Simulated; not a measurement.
C: several calculations on one system

### Vibrations

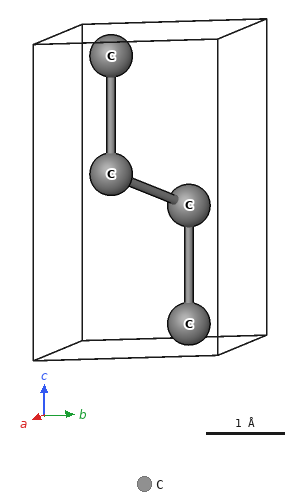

Phonons of solid C relaxed at 35 GPa, at the zone centre. A ball-and-stick model of the cell of the calculation, seen slightly off an axis.

These are results of an electronic-structure code, DFT PBE, scalar-relativistic, plane waves, PAW, not measurements. Set-up: plane-wave cutoff 420 eV; k-point mesh 12 × 12 × 6; occupations fixed; target pressure 35 GPa; no spin polarisation.

Frequencies are those without the non-analytic (LO–TO) term.

> Which optical modes does it have, at what frequencies, and is it stable there?

The calculation's cell holds 4 atoms, so there are 9 optical modes, in 6 levels. The optical modes span E₂u + B₂u + E₂g + B₁g + A₁g + E₁g. No level is unstable.

```tsv
level	symmetry	frequency (cm⁻¹)	activity
1	E₂u	533	silent
2	B₂u	1154	silent
3	E₂g	1281	Raman-active
4	B₁g	1291	silent
5	A₁g	1361	Raman-active
6	E₁g	1388	Raman-active
```

The modes drawn as arrows (one member of each degenerate set):

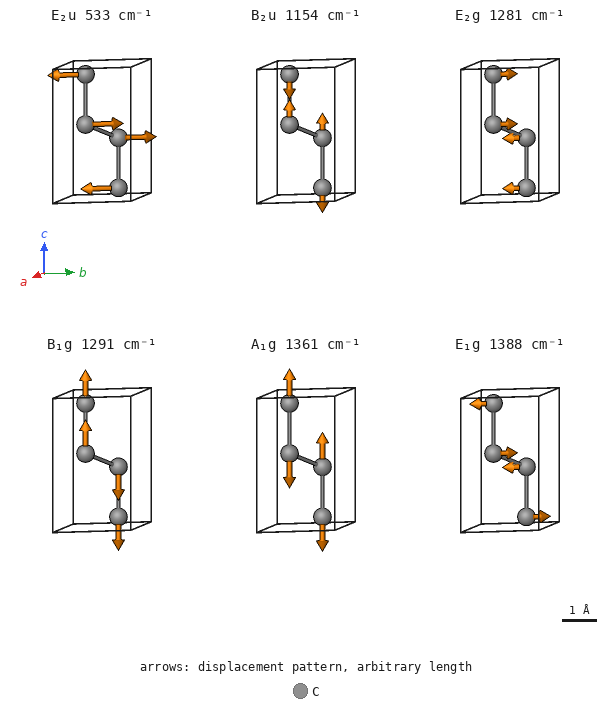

### One mode

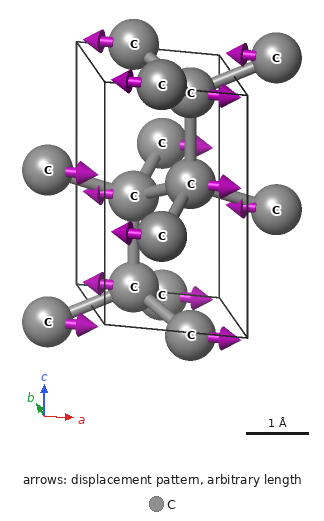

One vibrational mode of solid C relaxed at 18 GPa at the zone centre. The purple arrows are the displacements of the atoms (eigenvector over the root of the mass), of arbitrary overall length and sign. A ball-and-stick model of the cell of the calculation, seen slightly off an axis.

Level of theory: DFT PBE, scalar-relativistic, plane waves, PAW.

Input
```yaml
crystal:
  lattice:
    - [2.4791727303, 0.0, 0.0]
    - [-1.2395863651, 2.1470265648, 0.0]
    - [0.0, 0.0, 4.127559478]
  atoms:
    - { symbol: C, position: [0.3333333333, 0.6666666667, 0.0628828448] }
    - { symbol: C, position: [0.6666666667, 0.3333333333, 0.5628828448] }
    - { symbol: C, position: [0.3333333333, 0.6666666667, 0.4371171552] }
    - { symbol: C, position: [0.6666666667, 0.3333333333, 0.9371171552] }
basis:
  ecutwfc: 420
kpoints:
  mp_grid: { grid: [12, 12, 6] }
hamiltonian:
  xc: pbe
scf:
  occupations: { method: fixed }
output:
  eigenvalues: true
phonons:
  method: dfpt
  dielectric: true
  rigid_motions: translations
  eigenvectors: true
```

Launched with:
```bash
dft run input.yaml --threads 1 --pin off --max-ram 3072MiB --backend cpu --events-out ev --progress --plain --runs-dir out
```

Frequencies are those without the non-analytic (LO–TO) term.

What mode is this, and where does it lie in the spectrum?

Answer. This is the E₂g mode (doubly degenerate; one member of the set is drawn) at 1234 cm⁻¹, optical level 3 of 6, counted from below, Raman-active by symmetry. All motion is along a; atoms of one kind move against one another, with no net shift of their sublattice; it stretches short C–C bonds (1.52 Å).

### One mode

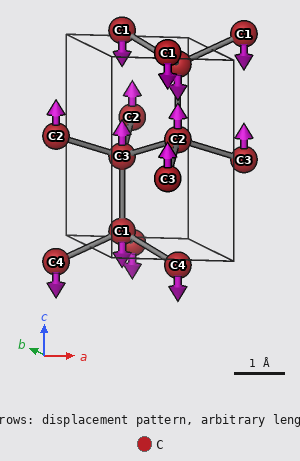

One vibrational mode of a crystal of C relaxed at 7 GPa at the zone centre. The purple arrows are the displacements of the atoms (eigenvector over the root of the mass), of arbitrary overall length and sign. A ball-and-stick model of the cell of the calculation, seen slightly off an axis.

These are results of an electronic-structure code, DFT PBE, scalar-relativistic, plane waves, PAW, not measurements.

The input:
```yaml
crystal:
  lattice:
    - [2.4983804187, 0.0, 0.0]
    - [-1.2491902093, 2.1636609109, 0.0]
    - [0.0, 0.0, 4.1588545549]
  atoms:
    - { symbol: C, position: [0.3333333333, 0.6666666667, 0.0627928619] }
    - { symbol: C, position: [0.6666666667, 0.3333333333, 0.5627928619] }
    - { symbol: C, position: [0.3333333333, 0.6666666667, 0.4372071381] }
    - { symbol: C, position: [0.6666666667, 0.3333333333, 0.9372071381] }
basis:
  ecutwfc: 420
kpoints:
  mp_grid: { grid: [12, 12, 6] }
hamiltonian:
  xc: pbe
scf:
  occupations: { method: fixed }
output:
  eigenvalues: true
phonons:
  method: dfpt
  dielectric: true
  rigid_motions: translations
  eigenvectors: true
```

Launched with:
```bash
dft run input.yaml --threads 1 --pin off --max-ram 3072MiB --backend cpu --events-out ev --progress --plain --runs-dir out
```

Frequencies are those without the non-analytic (LO–TO) term.

**Describe the mode and give its frequency.**

This is the B₂u mode at 132.1 meV, optical level 2 of 6, counted from below, silent by symmetry (neither infrared- nor Raman-active). All motion is along c; atoms of one kind move against one another, with no net shift of their sublattice; of the bonds it mainly stretches C–C, some lengthening while others shorten.

Timing: 3 timed runs behind this (PBE phonon) needed 20 to 22 s of wall time each, on one thread of AMD EPYC 9R45 (Zen 5). The hosts were shared, and the program was a development build.
